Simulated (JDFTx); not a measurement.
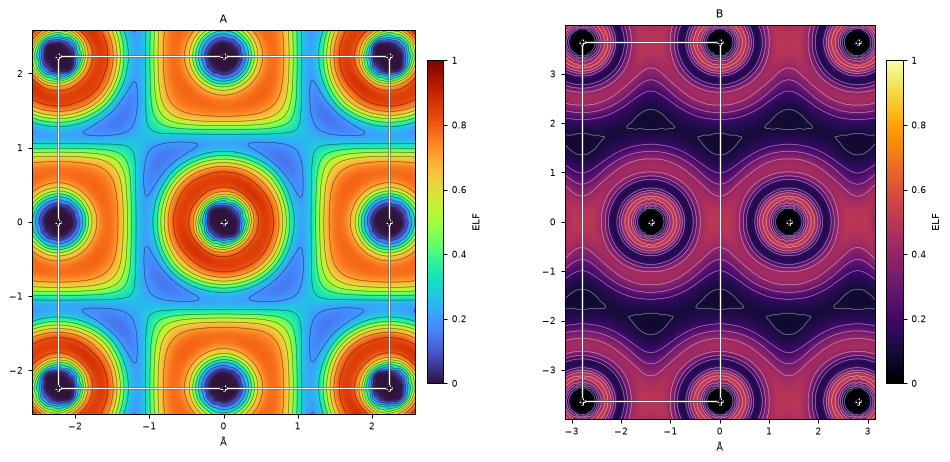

The ELF of 2 systems, each on a plane through atoms (crosses mark nuclei in the plane).

These are results of Kohn-Sham DFT of a periodic cell, PBEsol, PseudoDojo-SR-PBEsol-0.4.1-standard in JDFTx 1.7.0 (patched build), not measurements.

System 1: NbC, the (001) plane of the conventional cell. Space group Fm-3m; computed pressure about −4 GPa in this cell.

```
CELL_PARAMETERS angstrom
4.46910 0.00000 0.00000
0.00000 4.46910 0.00000
0.00000 0.00000 4.46910
ATOMIC_POSITIONS crystal
Nb 0.00000 0.00000 0.00000
Nb 0.50000 0.50000 0.00000
Nb 0.50000 0.00000 0.50000
Nb 0.00000 0.50000 0.50000
C 0.50000 0.00000 0.00000
C 0.00000 0.50000 0.00000
C 0.00000 0.00000 0.50000
C 0.50000 0.50000 0.50000
```

System 2: Ge, the (110) plane of the conventional cell. Space group I4₁/amd; a structure from a database of computed crystals, not necessarily the ambient phase.

```
Ge
1.0
     5.14898    0.00000    0.00000
     0.00000    5.14898    0.00000
     0.00000    0.00000    2.79483
Ge
4
Direct
  0.00000 0.00000 0.50000
  0.50000 0.50000 0.00000
  0.50000 0.00000 0.25000
  0.00000 0.50000 0.75000
```

Q: Match each panel to its system.

A: Panel A is system 1, NbC: the plane holds Nb and C. Nb–C (2.23 Å): the ELF peaks at about 0.75 in the valence shell of C, 0.7 Å from its nucleus, and is about 0.25 at the midpoint. Panel B is system 2, Ge: the plane holds Ge. Ge–Ge (2.79 Å): the ELF is about 0.50 at the midpoint.

Cost: of two timed runs behind this (PBEsol single point; inputs of 2 atoms), the shorter took 44 s of wall time and the longer 3.2 min, on one thread of Arm Neoverse V2 or Intel Xeon 6975P-C (Granite Rapids). Launch command of the longer: `jdftx -c 1 -i Ge.in -o Ge.out`. The hosts were shared, so the times are rough.
